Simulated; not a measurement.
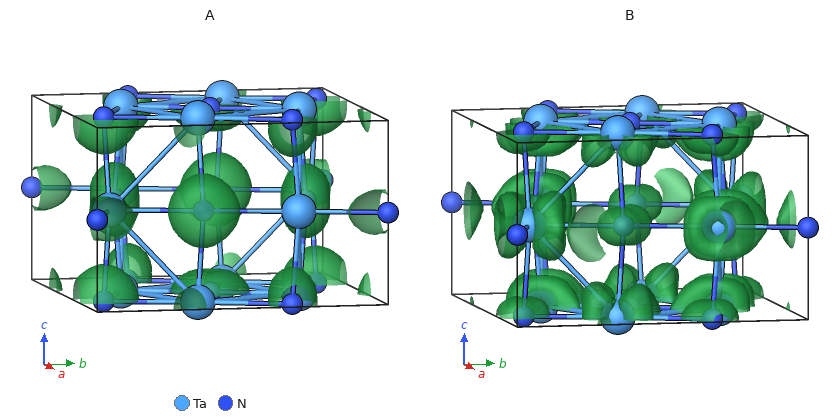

Ta$_{4}$N$_{5}$: densities of the states in two energy windows, as isosurfaces (each at a level of its own) in the conventional cell.

Space group I4/m; the calculation finds a residual pressure of about 3 GPa at this fixed cell. Spin-orbit coupling, left out here, splits and shifts the levels of such heavy elements, by tenths of an eV up to several eV. The cell comes from a database of computed structures, not from a measurement.

Computed with DFT PBE, scalar-relativistic, plane waves, PAW.

In a PAW calculation such maps are meaningful between the atoms, not at the nuclei.

Q: The windows, about the Fermi level, are −9.0 to −6.0 eV and −1.2 to 0.0 eV. Which panel shows which?

A: Panel A: −9.0 to −6.0 eV, the lower third of the occupied valence band, mainly N 2p (60 %) and Ta 5d (35 %).
Panel B: −1.2 to 0.0 eV, the filled states just under the Fermi level, mainly Ta 5d (70 %) and N 2p (25 %).
The characters are Löwdin shares on a minimal set of atomic orbitals.

Time and hardware: of two timed runs behind this (inputs of 9 atoms), the shorter needed 31 s of wall time and the longer 2.1 min, on 2 threads of Arm Neoverse N1. The hosts were shared, so the times are rough. The program was a development build.
